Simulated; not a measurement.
# Calculations on Ru

Part 1: Vibrations

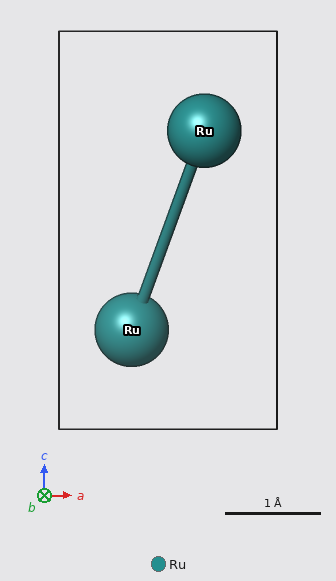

Normal modes of crystalline Ru relaxed at 11 GPa, space group P6₃/mmc (No. 194), at the zone centre. Style: ball-and-stick. Shown: the cell of the calculation, along the b axis.

These are results of DFT LDA, scalar-relativistic, plane waves, PAW, not measurements.

The input:
```yaml
crystal:
  lattice:
    - [2.6496082217, 0.0, 0.0]
    - [-1.3248041108, 2.29462803, 0.0]
    - [0.0, 0.0, 4.1901792921]
  atoms:
    - { symbol: Ru, position: [0.3333333333, 0.6666666667, 0.25] }
    - { symbol: Ru, position: [0.6666666667, 0.3333333333, 0.75] }
basis:
  ecutwfc: 420
kpoints:
  mp_grid: { grid: [18, 18, 10] }
hamiltonian:
  xc: lda
scf:
  occupations: { method: fermi_dirac, width: 0.15 }
output:
  eigenvalues: true
phonons:
  method: dfpt
  eigenvectors: true
```

Run as
```bash
dft run input.yaml --threads 1 --pin off --max-ram 3072MiB --backend cpu --events-out ev --progress --plain --runs-dir out
```

The frequencies depend somewhat on the k-mesh and the smearing.

> Which optical modes does it have, at what frequencies, and is it stable there?

The calculation's cell holds 2 atoms, so there are 3 optical modes, in 2 levels. The optical modes span E₂g + B₁g. No level is unstable.

| level | symmetry | frequency (cm⁻¹) | activity |
| --- | --- | --- | --- |
| 1 | E₂g | 212 | Raman-active |
| 2 | B₁g | 290 | silent |

The modes drawn as arrows (one member of each degenerate set):

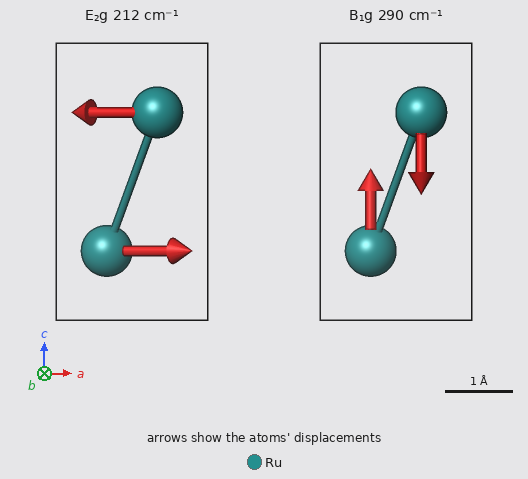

Part 2: Vibrations

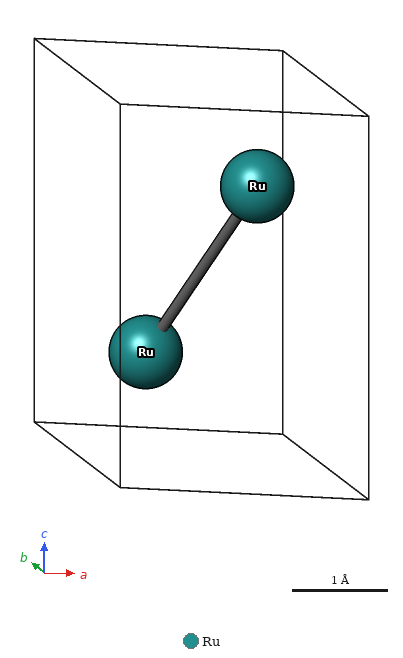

Normal modes of crystalline Ru at 0.98 times its rest volume, space group P6₃/mmc (No. 194), at the zone centre. The picture is a ball-and-stick view of the cell of the calculation, seen slightly off an axis.

Level of theory: DFT LDA, scalar-relativistic, plane waves, PAW.

Input
```yaml
crystal:
  lattice:
    - [2.6570821362, 0.0, 0.0]
    - [-1.3285410681, 2.3011006299, 0.0]
    - [0.0, 0.0, 4.200506842]
  atoms:
    - { symbol: Ru, position: [0.3333333333, 0.6666666667, 0.25] }
    - { symbol: Ru, position: [0.6666666667, 0.3333333333, 0.75] }
basis:
  ecutwfc: 420
kpoints:
  mp_grid: { grid: [18, 18, 10] }
hamiltonian:
  xc: lda
scf:
  occupations: { method: fermi_dirac, width: 0.15 }
output:
  eigenvalues: true
phonons:
  method: dfpt
  eigenvectors: true
```

Launched with:
```bash
dft run input.yaml --threads 1 --pin off --max-ram 3072MiB --backend cpu --events-out ev --progress --plain --runs-dir out
```

The frequencies depend somewhat on the k-mesh and the smearing.

List the optical modes.

The calculation's cell holds 2 atoms, so there are 3 optical modes, in 2 levels. The optical modes span E₂g + B₁g. No level is unstable.

```tsv
level	symmetry	frequency (cm⁻¹)	activity
1	E₂g	210	Raman-active
2	B₁g	284	silent
```

The modes drawn as arrows (one member of each degenerate set):

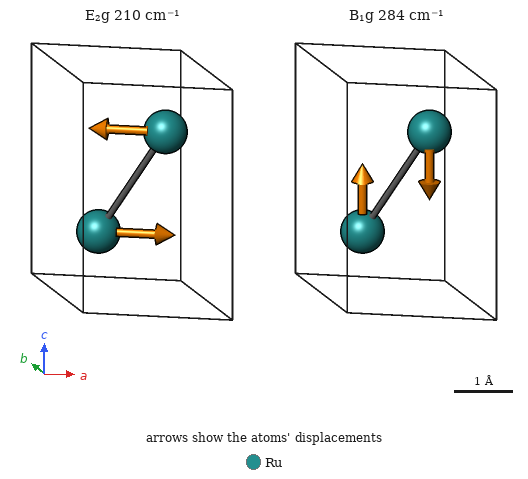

Part 3: One mode

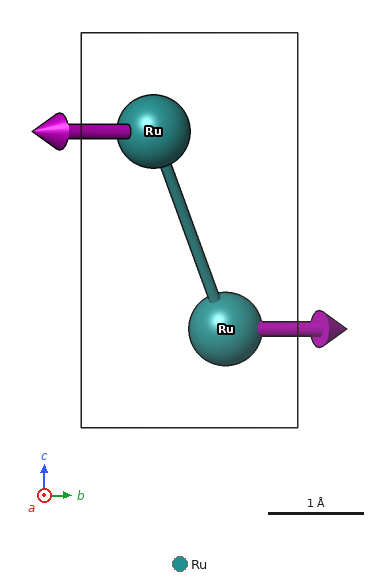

One vibrational mode of solid Ru relaxed at 22 GPa at the zone centre. Displacements are drawn as purple arrows; their common scale and sign are arbitrary. The picture is a ball-and-stick view of the cell of the calculation, seen along the a axis.

Method: DFT LDA, scalar-relativistic, plane waves, PAW. (plane-wave cutoff 420 eV; k-point mesh 18 × 18 × 10; occupations fermi dirac; smearing width 0.15 eV; target pressure 22 GPa; no spin polarisation)

The frequencies depend somewhat on the k-mesh and the smearing.

Question: Describe the mode and give its frequency.

Answer: This is the E₂g mode (doubly degenerate; one member of the set is drawn) at 220 cm⁻¹, the lowest optical level, Raman-active by symmetry. All motion is along b; atoms of one kind move against one another, with no net shift of their sublattice.

Part 4: One mode

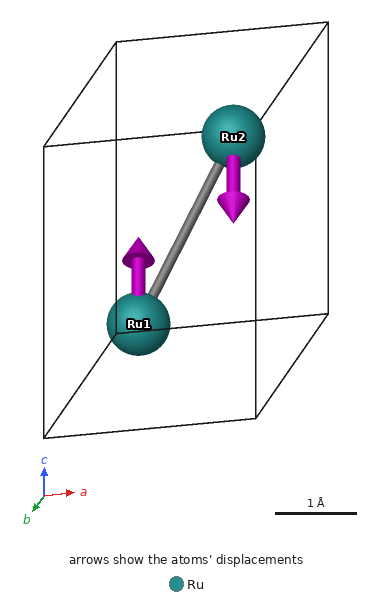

One vibrational mode of crystalline Ru relaxed at 5 GPa at the zone centre. The purple arrows are the displacements of the atoms (eigenvector over the root of the mass), of arbitrary overall length and sign. The picture is a ball-and-stick view of the cell of the calculation, seen from a free direction.

These are results of an electronic-structure code, DFT LDA, scalar-relativistic, plane waves, PAW, not measurements. (plane-wave cutoff 420 eV; k-point mesh 18 × 18 × 10; occupations fermi dirac; smearing width 0.15 eV; target pressure 5 GPa; no spin polarisation)

The frequencies depend somewhat on the k-mesh and the smearing.

Question: What mode is this, and where does it lie in the spectrum?

Answer: This is the B₁g mode at 279 cm⁻¹, the highest optical level, silent by symmetry (neither infrared- nor Raman-active). All motion is along c; atoms of one kind move against one another, with no net shift of their sublattice.

Part 5: Softest mode

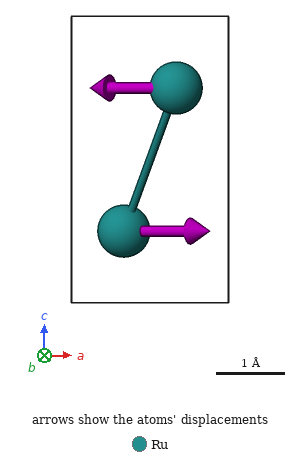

The lowest optical mode of solid Ru, space group P6₃/mmc (No. 194), at the zone centre. The purple arrows are the displacements of the atoms (eigenvector over the root of the mass), of arbitrary overall length and sign. Style: ball-and-stick. Shown: the cell of the calculation, along the b axis.

These are results of DFT LDA, scalar-relativistic, plane waves, PAW, not measurements. Settings: plane-wave cutoff 420 eV; k-point mesh 18 × 18 × 10; occupations fermi dirac; smearing width 0.15 eV; no spin polarisation.

The frequencies depend somewhat on the k-mesh and the smearing.

Q: Is this crystal at a minimum with respect to the drawn distortion?

A: Yes: this softest mode has a real frequency, and so have all others here. That speaks for this wave vector alone: the rest of the zone isn't judged here. This is the E₂g mode (doubly degenerate; one member of the set is drawn) at 204 cm⁻¹, the lowest optical level, Raman-active by symmetry. All motion is along a; atoms of one kind move against one another, with no net shift of their sublattice.

Part 6: Softest mode

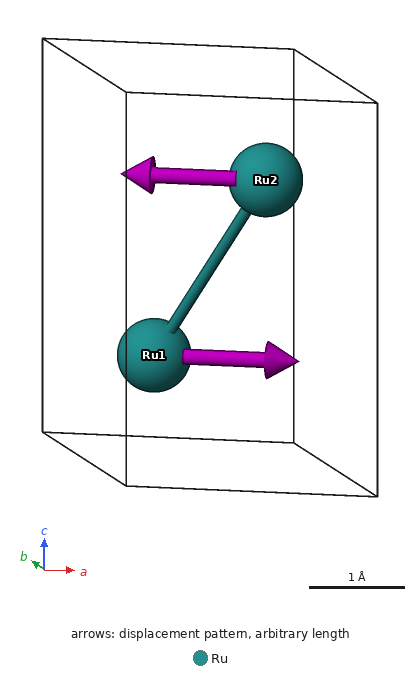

The lowest optical mode of a crystal of Ru at 1.02 times its rest volume, space group P6₃/mmc (No. 194), at the zone centre. Displacements are drawn as purple arrows; their common scale and sign are arbitrary. Style: ball-and-stick. Shown: the cell of the calculation, slightly off an axis.

All numbers below come from DFT LDA, scalar-relativistic, plane waves, PAW. Set-up: plane-wave cutoff 420 eV; k-point mesh 18 × 18 × 10; occupations fermi dirac; smearing width 0.15 eV; no spin polarisation.

The frequencies depend somewhat on the k-mesh and the smearing.

Is this crystal at a minimum with respect to the drawn distortion?

Yes: this softest mode has a real frequency, and so have all others here. That speaks for this wave vector alone: the rest of the zone isn't judged here. This is the E₂g mode (doubly degenerate; one member of the set is drawn) at 198 cm⁻¹, the lowest optical level, Raman-active by symmetry. All motion is along a; atoms of one kind move against one another, with no net shift of their sublattice.

Run times: 6 timed runs behind this (LDA phonon) took 56 to 62 s of wall time each (median 60 s), on one thread of Arm Neoverse V2. The hosts were shared, so the times are rough. The program was a development build.
